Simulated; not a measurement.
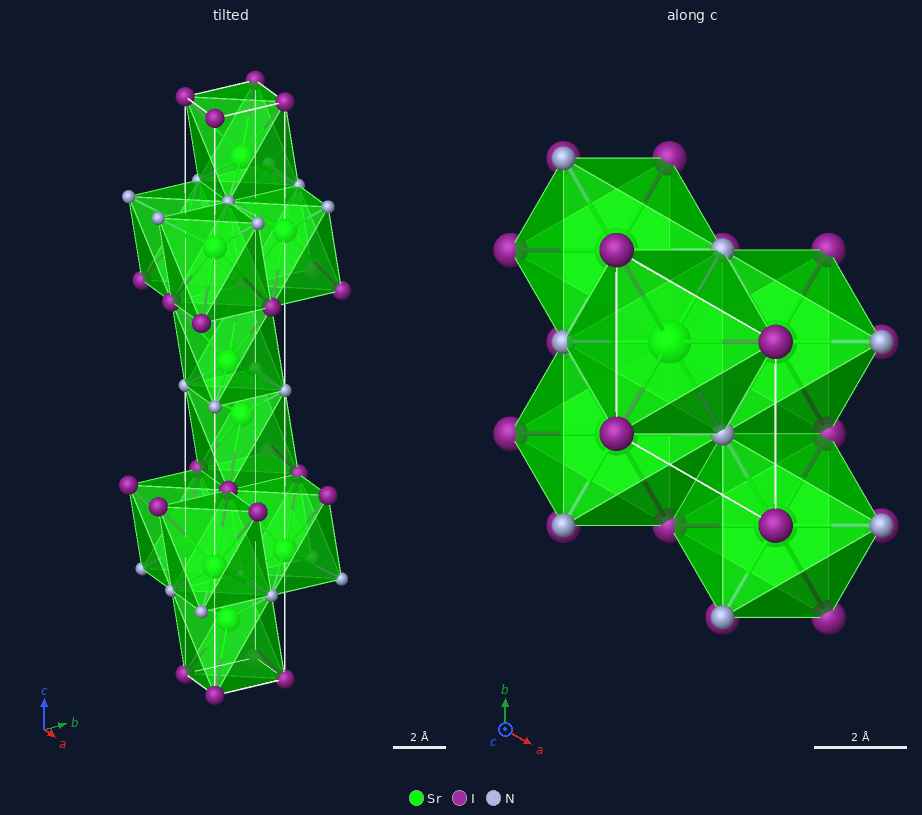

Crystal structure, polyhedral style, seen slightly off an axis and along the c axis. The conventional unit cell is outlined; an atom on or near a face, edge or corner is repeated at each equivalent position. A few atoms beyond the faces are included.

Sr$_{2}$IN, space group R-3m (No. 166), a = 3.994 Å, b = 3.994 Å, c = 23.083 Å, α = 90.00°, β = 90.00°, γ = 120.00°. It goes back to a structure as deposited in the Crystallography Open Database. Earlier steps of the study may have refined or changed the cell and positions. A calculation with the program used it as input.

This one geometry was computed with an electronic-structure code (DFT, plane waves, PAW) at four levels of theory: r2SCAN, LDA, PBE and PBE with spin-orbit coupling.

Which level gives the highest pressure at this volume, and what does that say about its equilibrium volume?

Answer. Highest: PBE (1.4 GPa) and PBE with spin-orbit coupling (1.4 GPa), which points to the largest equilibrium volume. Lowest, with the smallest volume: LDA (-2.8 GPa). Levels within 0.5 GPa of each other can't be told apart.

How does the band gap change with the level of theory?

Answer. LDA: a gap of 1.80 eV, indirect; PBE with spin-orbit coupling: a gap of 1.90 eV, direct; PBE: a gap of 1.91 eV, direct; r2SCAN: a gap of 2.23 eV, direct.

Collect the results in a table.

Answer.
| level | cutoff (eV) | k-mesh of the run's cell | gap (eV) | pressure (GPa) |
| --- | --- | --- | --- | --- |
| r2SCAN | 500 | 8×8×8 | 2.23 | 0.8 |
| LDA | 420 | 8×8×8 | 1.80 | -2.8 |
| PBE | 420 | 8×8×8 | 1.91 | 1.4 |
| PBE with spin-orbit coupling | 420 | 8×8×8 | 1.90 | 1.4 |

Gaps are taken on the k-mesh or band path of each run.

Cost: 4 timed runs behind this (inputs of 4 atoms) took 12 to 94 s of wall time each, on 2 threads of Arm Neoverse N1. For example: LDA single point, 12 s; PBE band structure, 15 s; r2SCAN single point, 30 s. Launch command: `dft run input.yaml --threads 2 --pin off --max-ram 2211MiB --backend cpu --events-out ev --progress --plain --runs-dir out`. This isn't a like-for-like benchmark. The hosts were shared, and the program was a development build.
